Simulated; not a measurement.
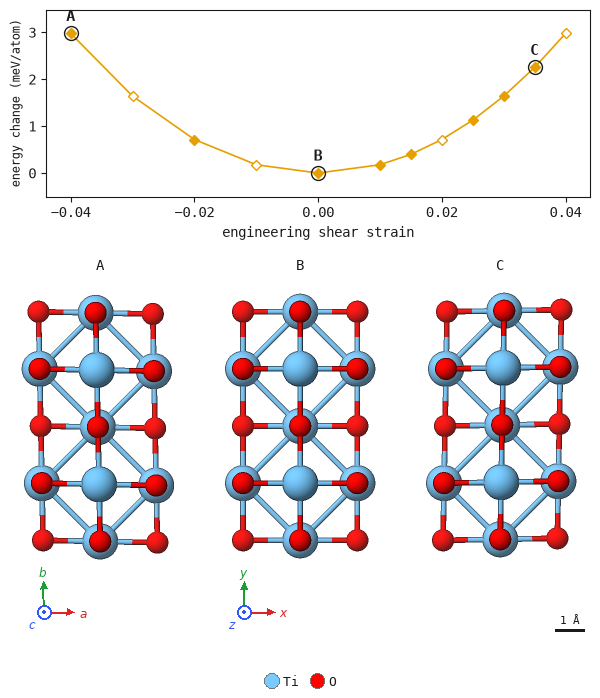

Energy scan for solid TiO (Pm-3m), in which the cell is strained in shear in the xy plane, with the atoms kept at their fractional coordinates. x, y and z are the Cartesian axes of the input. The lettered frames are marked on the plot. Hollow markers are points alike by symmetry, not computed again. Style: ball-and-stick. Shown: the cell of the calculation, repeated 1 × 2 × 2 with one cell outlined, along the c axis.

All numbers below come from DFT PBEsol, scalar-relativistic, plane waves, PAW. Set-up: plane-wave cutoff 420 eV; k-point mesh 12 × 12 × 12; occupations gaussian; smearing width 0.15 eV; no spin polarisation. Energies (free energies at the smearing named) are counted from the relaxed crystal.

Q: What does the scan show?

A: Of the computed points the lowest is at the strain 0.00, 0.00 meV/atom. The curvature at zero strain, (1/V) d²E/dε², is about 52 GPa; it is C₆₆ with clamped ions. The distortion takes the space group from Pm-3m to Cmmm. At the strain −0.04 the cell of the drawing goes a 4.034 → 4.034 Å, b 4.034 → 4.034 Å, γ 90.0° → 92.3°.

The computed points:

| engineering shear strain | energy change (meV/atom) |
| --- | --- |
| −0.040 | 2.98 |
| −0.030 | 1.64 |
| −0.020 | 0.71 |
| −0.010 | 0.18 |
| 0.000 | 0.00 |
| 0.010 | 0.18 |
| 0.015 | 0.40 |
| 0.020 | 0.71 |
| 0.025 | 1.13 |
| 0.030 | 1.64 |
| 0.035 | 2.25 |
| 0.040 | 2.98 |

Points that are alike by symmetry were computed once.

Cost: 8 of the runs behind this (PBEsol single point; inputs of 6 atoms) needed 22 to 61 s of wall time each (median 55 s), on one thread of Intel Xeon at 2.5 GHz (Skylake/Cascade Lake). Launch command: `dft run input.yaml --threads 1 --pin off --max-ram 2560MiB --backend cpu --events-out ev --progress --plain --runs-dir out`. The hosts were shared with other jobs. The program was a development build.
